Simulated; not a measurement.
Given this structure:

```yaml
crystal:
  lattice:
    - [2.87085, 0.00000, 0.00000]
    - [-1.43543, 2.48623, 0.00000]
    - [0.00000, 0.00000, 14.81425]
  atoms:
    - { symbol: W, position: [0.66667, 0.33333, 0.60443] }
    - { symbol: W, position: [0.33333, 0.66667, 0.39557] }
    - { symbol: W, position: [0.00000, 0.00000, 0.76266] }
    - { symbol: W, position: [0.66667, 0.33333, 0.07911] }
    - { symbol: W, position: [0.33333, 0.66667, 0.92089] }
    - { symbol: W, position: [0.00000, 0.00000, 0.23734] }
```

> What crystal do these data define?

The element is tungsten. Space group P-3m1 (No. 164), lattice primitive hexagonal. The cell holds six atoms. W takes three kinds of site: 2d with nine W at 2.87 Å; 2c with twelve W in a cuboctahedral arrangement at 2.87 Å; 2d with twelve W in a cuboctahedral arrangement at 2.87 Å. Some metal-metal contacts may not be counted. The contacts within bonding distance build W layers parallel to (001).

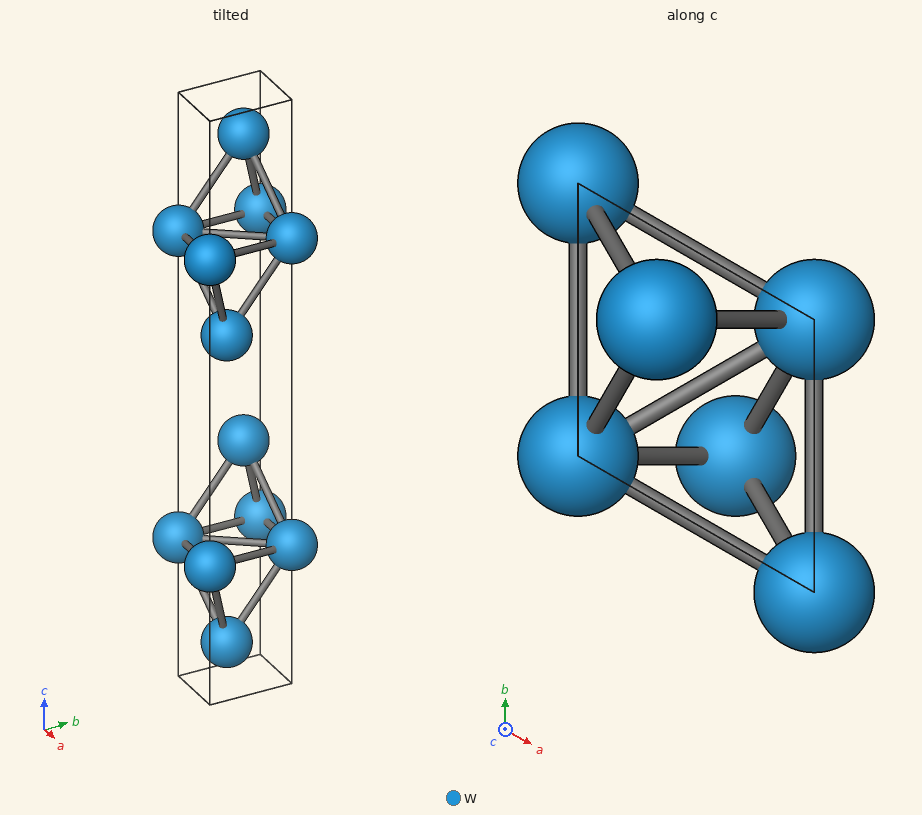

The figure gives a ball-and-stick picture of the atoms, viewed slightly off an axis and along the c axis. The conventional unit cell is drawn as a box. Colours: tungsten blue.

The structure comes from a structure as deposited in the Crystallography Open Database. The crystal was then opened or pressed together across a cut. The program was used for an electronic-structure calculation on it.

At this level of theory the run's own cell isn't at rest (stretched, at -15 GPa and force components up to 1.0 eV/Å), so its distances can differ from those at equilibrium, the more so the softer the solid.

Time and hardware: the r2SCAN single point behind this (6 atoms in its input) needed 33 s of wall time on 2 threads of Arm Neoverse V2, with a peak memory of 1.1 GiB. The command was `dft run input.yaml --threads 2 --pin off --max-ram 5120MiB --backend cpu --events-out ev --progress --plain --runs-dir out`. The host was shared, so the time is rough. The program was a development build.
